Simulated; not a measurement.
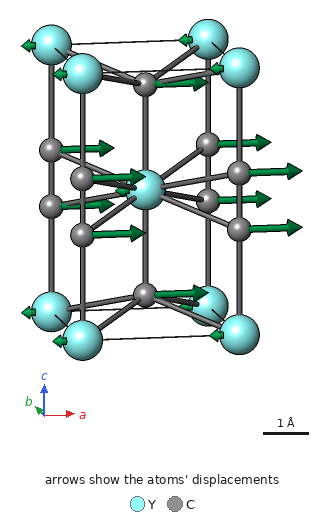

One vibrational mode of crystalline YC2 at the zone centre. The green arrows are the displacements of the atoms (eigenvector over the root of the mass), of arbitrary overall length and sign. The picture is a ball-and-stick view of the conventional cell (2 times the calculation's cell), seen slightly off an axis. Lengths and directions refer to the drawn axes.

Computed with DFT PBEsol, scalar-relativistic, plane waves, PAW. Settings: plane-wave cutoff 420 eV; k-point mesh 16 × 16 × 16; occupations fermi dirac; smearing width 0.15 eV; no spin polarisation.

The frequencies depend somewhat on the k-mesh and the smearing.

What mode is this, and where does it lie in the spectrum?

This is the E_u mode (doubly degenerate; one member of the set is drawn) at 338 cm⁻¹, the lowest optical level, infrared-active by symmetry. The C sublattice moves against the Y sublattice, along a; the kinetic energy is shared as C 79 %, Y 21 %. In this calculation the crystal has no gap, so free carriers would screen its infrared response.

A run of the PBEsol phonon calculation behind this took 2.9 min of wall time on one thread of Arm Neoverse V1, with a peak memory of 1.2 GiB. Command: `dft run input.yaml --threads 1 --pin off --max-ram 3072MiB --backend cpu --events-out ev --progress --plain --runs-dir out`. The host was shared, so the time is rough. The program was a development build.
